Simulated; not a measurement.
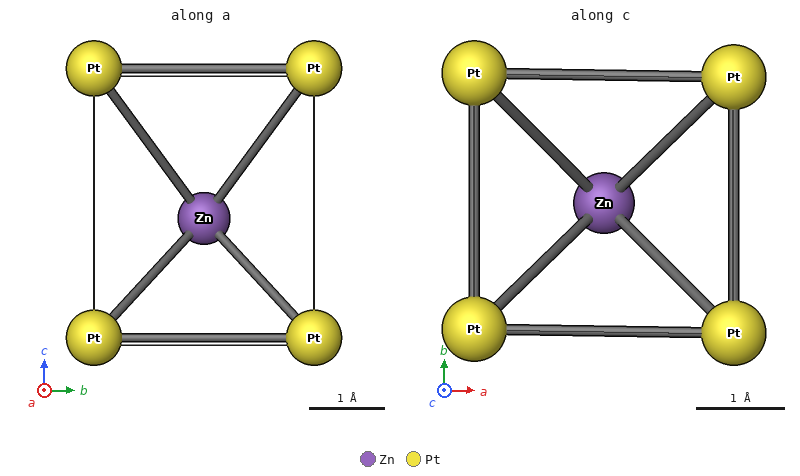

A ball-and-stick rendering, viewed along the a axis and along the c axis. Lines trace the edges of the unit cell.

ZnPt, a = 2.98 Å, b = 2.94 Å, c = 3.59 Å, α = 90.00°, β = 90.00°, γ = 90.89°.

Theory: DFT PBE, scalar-relativistic, plane waves, PAW. Numerical settings: 420 eV cutoff, 12×12×10 k-mesh, Gaussian smearing of 0.1 eV, no spin polarisation.

> Does it come out as a metal, or with a gap?

No gap: in this calculation bands cross the Fermi level.

> Under what pressure is the structure?

The computed pressure is -7.7 GPa (stretched: it would shrink). The stress isn't hydrostatic: its largest component is 8.7 GPa in size.

The structure comes from a structure as deposited in the Crystallography Open Database. The cell was then strained or its atoms displaced on purpose. It was the input of a calculation with the program.

At this level of theory the cell isn't at rest (stretched, at -8 GPa and forces up to 0.9 eV/Å), so its distances can differ from those at equilibrium, the more so the softer the solid.

Run time: the PBE single point behind this (2 atoms in its input) took 34 s on one thread (processor not recorded). The program was a development build.
